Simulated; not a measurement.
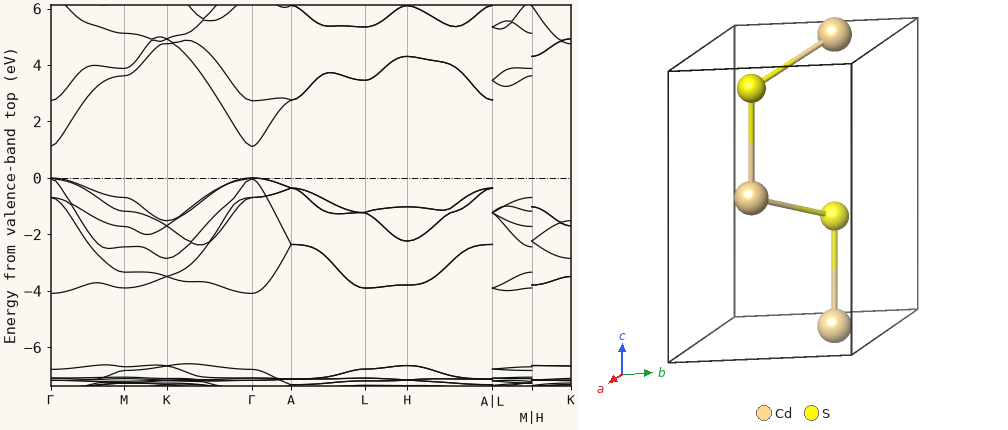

Band structure, beside the structure. Energies are counted from the top of the valence band.

System: CdS, space group P6_3mc, 4 atoms in the cell.

```cif
data_structure
_symmetry_space_group_name_H-M 'P6_3mc'
_symmetry_Int_Tables_number 186
_cell_length_a 4.1971
_cell_length_b 4.1971
_cell_length_c 6.8279
_cell_angle_alpha 90.000
_cell_angle_beta 90.000
_cell_angle_gamma 120.000
_cell_volume 104.16
loop_
_atom_site_label
_atom_site_type_symbol
_atom_site_symmetry_multiplicity
_atom_site_Wyckoff_symbol
_atom_site_fract_x
_atom_site_fract_y
_atom_site_fract_z
_atom_site_occupancy
Cd1 Cd 2 b 0.33333 0.66667 0.00416 1
S1 S 2 b 0.33333 0.66667 0.38084 1
```

Method: DFT PBE, scalar-relativistic, plane waves, PAW, no spin polarisation, 12×12×4 k mesh, 420 eV cutoff.

Metal, semiconductor or insulator, and what is the gap?

Answer. The material is gapped. The gap along this path is 1.11 eV and direct: both edges lie at Γ.

How much do the top valence band and the lowest conduction band disperse along the path?

Answer. The top valence band spans 1.6 eV and the lowest conduction band 3.7 eV.

What are the direct gaps at Γ, M and A?

Answer. The direct gaps are 1.11 eV at Γ, 4.31 eV at M and 3.11 eV at A.

How many bands meet at the valence-band top?

Answer. Two bands meet at the valence-band top at Γ: it is doubly degenerate (spin aside). The next level lies only 0.04 eV lower.

Timing: a run of the PBE single point behind this (4 atoms in its input) took 3.9 min (wall time) on one thread of Intel Xeon at 2.5 GHz (Skylake/Cascade Lake), with a peak memory of 0.6 GiB. Launch command: `dft run input.yaml --threads 1 --pin off --max-ram 2560MiB --backend cpu --events-out ev --progress --plain --runs-dir out`. The host was shared with other jobs. The program was a development build.
